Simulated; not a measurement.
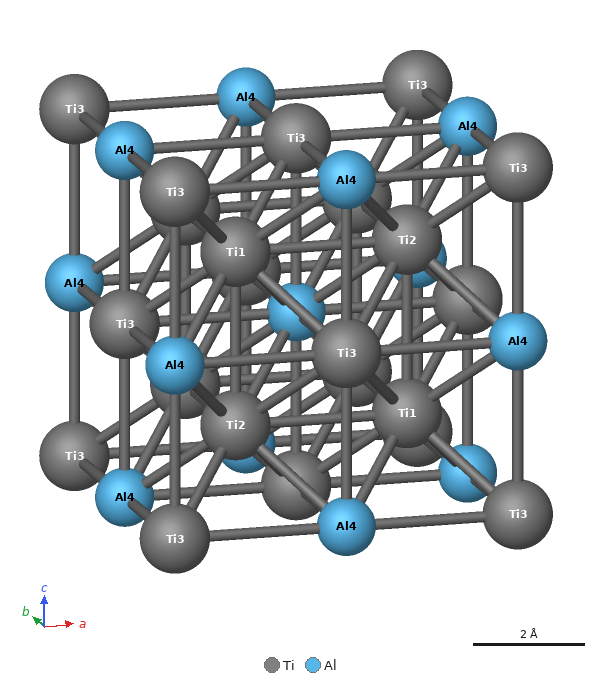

This is crystalline Ti3Al (set up in Fm-3m). Style: ball-and-stick. Shown: the conventional cell (4 times the calculation's cell), slightly off an axis. Lengths and directions refer to the drawn axes.

These are results of an electronic-structure code, DFT r2SCAN, scalar-relativistic, plane waves, PAW, not measurements. Set-up: plane-wave cutoff 500 eV; k-point mesh 12 × 12 × 12; occupations gaussian; smearing width 0.1 eV; collinear spin.

Change: All lengths are scaled by +3.2 % (volume +10.0 %), the atoms keeping their fractional coordinates. No relaxation follows.

Input file:
```yaml
crystal:
  lattice:
    - [0.0, 3.3346384786, 3.3346384786]
    - [3.3346384786, 0.0, 3.3346384786]
    - [3.3346384786, 3.3346384786, 0.0]
  atoms:
    - { symbol: Ti, position: [0.75, 0.75, 0.75], spin: 0.3 }
    - { symbol: Ti, position: [0.25, 0.25, 0.25], spin: 0.3 }
    - { symbol: Ti, position: [0.0, 0.0, 0.0], spin: 1.5 }
    - { symbol: Al, position: [0.5, 0.5, 0.5] }
basis:
  ecutwfc: 500
kpoints:
  mp_grid: { grid: [12, 12, 12] }
hamiltonian:
  xc: r2scan
scf:
  occupations: { method: gaussian, width: 0.1 }
output:
  forces: true
  stress: true
  eigenvalues: true
  populations: true
magnetization:
  spin_polarized: true
```

Run as
```bash
dft run input.yaml --threads 1 --pin off --max-ram 2560MiB --backend cpu --events-out ev --progress --plain --runs-dir out
```

Q: What is the effect?

A: It costs 51.4 meV per atom. The pressure goes from 0.0 to −9.0 GPa. All forces vanish by symmetry. The absolute magnetisation per cell goes from 2.72 to 2.92 μB (net moment 2.44 and 2.53 μB). It is metallic before and after. Near-neighbour distances before and after: Ti–Ti 3.230 → 3.335 Å, Al–Ti 3.230 → 3.335 Å, Al–Ti 2.798 → 2.888 Å, Ti–Ti 2.798 → 2.888 Å. The space group stays Fm-3m (No. 225).

The changed structure in the same view:

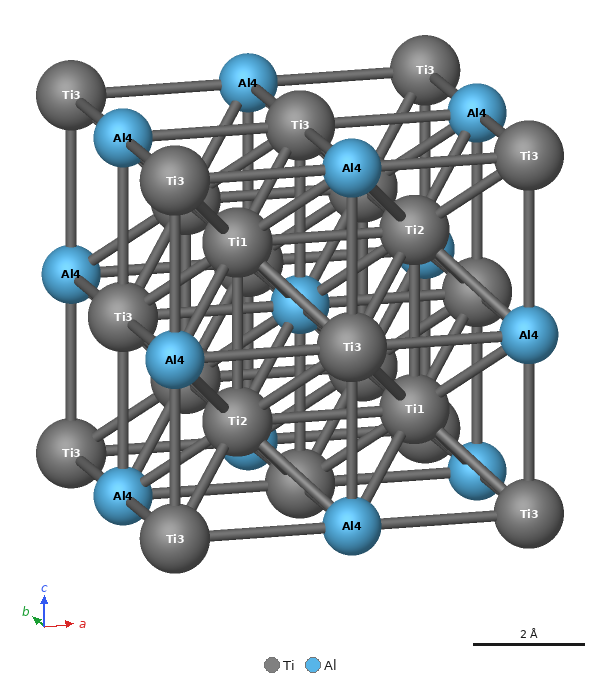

Run times: of two timed runs behind this (inputs of 4 atoms), the shorter needed 6.3 min of wall time and the longer 7.6 min, on one thread of AMD EPYC (Zen 3). Among them: r2SCAN single point, 7.6 min. The hosts were shared with other jobs. The program was a development build.
